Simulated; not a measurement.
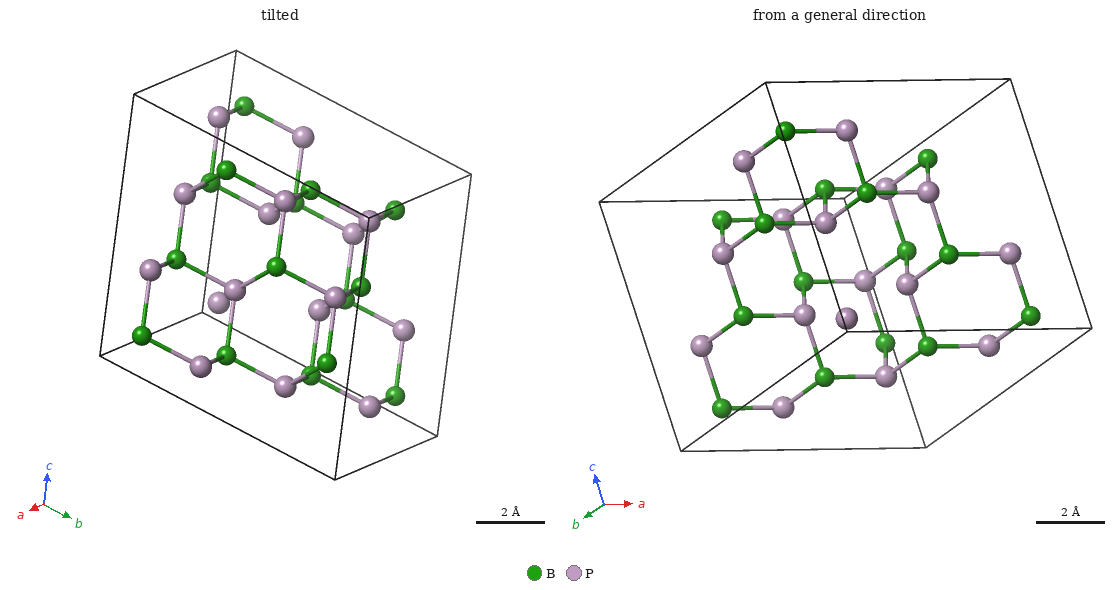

View slightly off an axis and from a general direction, drawn as a ball-and-stick model. The outline marks the supercell. The host is BP, in a cell of 32 sites, and the cell carries a charge of -1.

Spot the defect.

A boron vacancy. Around the empty site lie four P at about 2.0 Å.

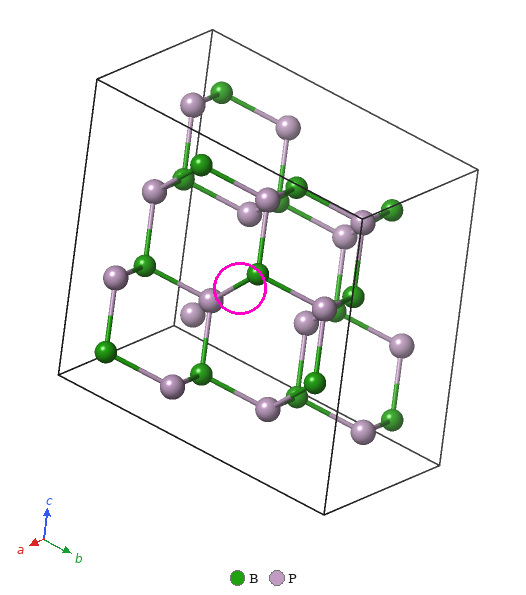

The same cell with a ring at the defect's site.

The atoms were relaxed in the host's cell with the program, DFT PBE, scalar-relativistic, plane waves, PAW.

Run time: a run of the PBE relaxation behind this (31 atoms in its input) took 6.4 s on 4 threads of Arm Neoverse V2, with a peak memory of 0.67 GiB. The machine was shared with other jobs. The program was a development build.
